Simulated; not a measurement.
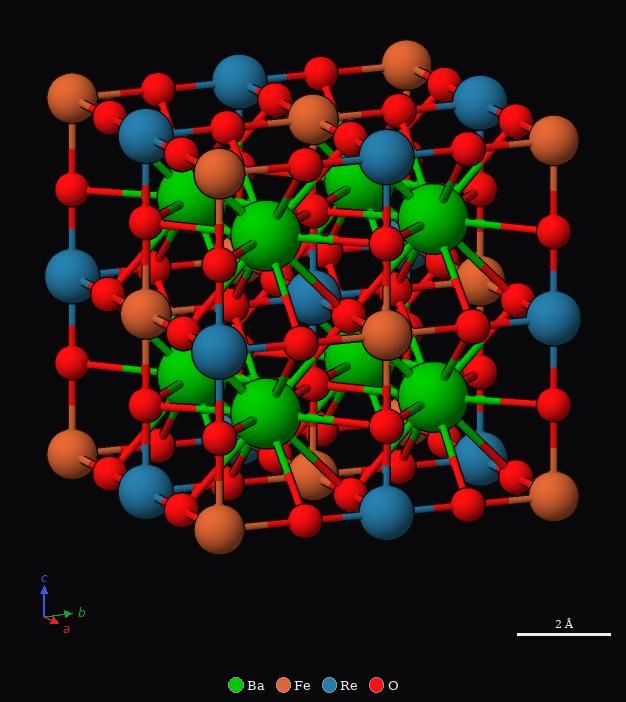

**Figure 1.** The starting structure (ball-and-stick view of the cell 4 times as large as that of the calculation, set on its symmetry axes, seen slightly off an axis).

# Run report: Ba₂FeReO₆, geometry relaxation (part 1 of 4)

Ba₂FeReO₆ (Fm-3m, 10 atoms in the cell), computed with DFT, PBE, plane waves, PAW, Ueff = 20 eV on Re d, spin-polarised.

The structure derives from a Materials Project entry. Some settings of this run were made unusual or wrong on purpose.

### Input
```yaml
crystal:
  lattice:
    - [0.0, 3.9419326353, 3.9419326353]
    - [3.9419326353, 0.0, 3.9419326353]
    - [3.9419326353, 3.9419326353, 0.0]
  atoms:
    - { symbol: Ba, position: [0.25, 0.25, 0.25] }
    - { symbol: Ba, position: [0.75, 0.75, 0.75] }
    - { symbol: Fe, position: [0.0, 0.0, 0.0], spin: 4.13 }
    - { symbol: Re, position: [0.5, 0.5, 0.5], spin: -0.65 }
    - { symbol: O, position: [0.7433278224, 0.2566721776, 0.7433278224] }
    - { symbol: O, position: [0.2566721776, 0.7433278224, 0.2566721776] }
    - { symbol: O, position: [0.2566721776, 0.7433278224, 0.7433278224] }
    - { symbol: O, position: [0.2566721776, 0.2566721776, 0.7433278224] }
    - { symbol: O, position: [0.7433278224, 0.2566721776, 0.2566721776] }
    - { symbol: O, position: [0.7433278224, 0.7433278224, 0.2566721776] }
basis:
  ecutwfc: 420
kpoints:
  mp_grid: { grid: [8, 8, 8] }
hamiltonian:
  xc: pbe
  hubbard: { sites: [{ species: Re, l: d, u_eff: 20.0 }] }
scf:
  occupations: { method: gaussian, width: 0.1 }
  max_iter: 100
output:
  forces: true
  eigenvalues: true
  stress: true
magnetization:
  spin_polarized: true
relax:
  adjacent_minimum: "off"
  f_tol: 0.01
  max_steps: 30
```

Run as:
```bash
dft run input.yaml --threads 2 --pin off --max-ram 5120MiB --backend cpu --events-out ev --progress --plain --runs-dir out
```

### Output
```
Warning: where an SCF of this run starts from atoms to list the orders of its open shells, Fe (site 2, from 0) starts with 4.00 μB on its 3d shell, in the place of the 4.13 μB that the deck gives it: its open shells can hold no more by Hund's first rule. To start from spheres of the given moment, type scf.initial_density.shell_occupations: []
Warning: output.stress: scf.convergence.dr2_threshold = 1e-7 eV (the SCF's general default) is looser than the 1e-9 eV advised for a printed stress (1e-10 eV for each atom of the cell: 10). What an SCF threshold leaves in a stress goes as its square root, and in the free energy as the threshold itself, and one threshold admits the most on a small cell: of the crystals measured, under no hybrid functional and no lock of the moments, on runs that ended without the residual-converged pass, on stresses that held no estimate of that error, the worst erred by over 100 MPa in a component at 1e-7 eV an atom and by under 5 at 1e-10. Every solve of this run answers to scf.convergence.dr2_threshold, and the tensor of one is reported: a single SCF on the reported geometry and on this run's grids (its basis.xc_grid and basis.ecutrho_ratio typed), with scf.convergence.dr2_threshold at 1e-9 eV or tighter, prints it and tightens no other solve. Else set scf.convergence.dr2_threshold to 1e-9 eV or tighter. The threshold is an SCF's pass mark: one that does not reach it within its budget of iterations ends unconverged, or closes short of it on a stop that the run arms, and scf.convergence.dr2_threshold's page says what that costs each kind of run
The last accepted step is kept in [file] (removed where the run ends without a failure and the disk answers)
Ba: projections on atomic orbitals take those of the free atom [Kr 4d10] 5s2 5p6 6s2, of charge +0.00 (hamiltonian.pseudopotentials.projection_atoms); the dataset's partial waves leave at most 9.7e-6 of an orbital's norm unspanned inside its sphere
Fe: projections on atomic orbitals take those of the free atom [Ne] 3s2 3p6 3d6 4s2, of charge +0.00 (hamiltonian.pseudopotentials.projection_atoms); the dataset's partial waves leave at most 1.1e-6 of an orbital's norm unspanned inside its sphere
Re: projections on atomic orbitals take those of the free atom [Kr 4d10 4f14] 5s2 5p6 5d5 6s2, of charge +0.00 (hamiltonian.pseudopotentials.projection_atoms); the dataset's partial waves leave at most 7.1e-5 of an orbital's norm unspanned inside its sphere
O: projections on atomic orbitals take those of the free atom [He] 2s2 2p4, of charge +0.00 (hamiltonian.pseudopotentials.projection_atoms); the dataset's partial waves leave at most 1.9e-8 of an orbital's norm unspanned inside its sphere
Engine: dft, aarch64-unknown-linux-gnu
Pseudopotentials: kind: paw
Pseudopotential: Ba, paw, valence charge 10, recommended cutoff 420 eV (normal), Ba.paw
Pseudopotential: Fe, paw, valence charge 16, recommended cutoff 420 eV (normal), Fe.paw
Pseudopotential: Re, paw, valence charge 15, recommended cutoff 420 eV (normal), Re.paw
Pseudopotential: O, paw, valence charge 6, recommended cutoff 420 eV (normal), O.paw
Functional definition: PBE
  parameter kappa = 0.804
  parameter beta = 0.06672455060314922
  exchange = pbe_x(kappa = kappa, mu = beta*pi^2/3)
  correlation = pbe_c(beta = beta)
Crystal: 10 atoms, lattice volume = 122.506 Å³
Basis set: ecut = 420 eV, 2421 PW (Γ), exchange–correlation on 80×80×80 points (8 copies of the dense FFT grid, shifted against one another)
Bands: 56, of which v1, the nominal top of the filled ones, is band 44 counted from 1 (43 counted from 0)
Symmetry: 48 space group operations
Space group: Fm-3m (ITA 225), of the structure as read, at distance tolerance 5.0e-5 Å
Magnetic group: BNS 225.116 (UNI 1618), of the structure as read, at distance tolerance 5.0e-5 Å
k-points: 29 of 512
Non-local potential: Ba, projectors of the file, l = 0: 3, l = 1: 2, l = 2: 2, l = 3: 2
Non-local potential: Fe, projectors of the file, l = 0: 3, l = 1: 2, l = 2: 3, l = 3: 1
Non-local potential: Re, projectors of the file, l = 0: 3, l = 1: 2, l = 2: 2, l = 3: 1
Non-local potential: O, projectors of the file, l = 0: 2, l = 1: 2, l = 2: 1
PAW form: soft (Blöchl's): semilocal exchange-correlation on the pseudo side does not see the compensation charge
PAW one-centre angular grid: Ba, 194 points (default); XC on 64 Gauss nodes
PAW one-centre angular grid: Fe, 590 points (default); XC on 64 Gauss nodes
PAW one-centre angular grid: Re, 590 points (default); XC on 64 Gauss nodes
PAW one-centre angular grid: O, 110 points (default); XC on 64 Gauss nodes
Initial density: superposition of atomic densities (chi_scale 0.1, normalization cell, long waves kept (reshape's long-wave potential 0.00 eV rms))
Starting moments: Σ|m| = 4.78 μB on 2 of 10 sites
Initial wavefunctions: pseudopotential atomic-orbital guess
Functional: x = pbe(κ = 0.804, μ = 0.2195149727645171), c = pbe(β = 0.06672455060314922)
```

Cost: the run behind this (10 atoms in its input) took 1.8 min of wall time on 2 threads of Arm Neoverse V1, with a peak memory of 0.87 GiB. The host was shared, so the time is rough. The program was a development build.
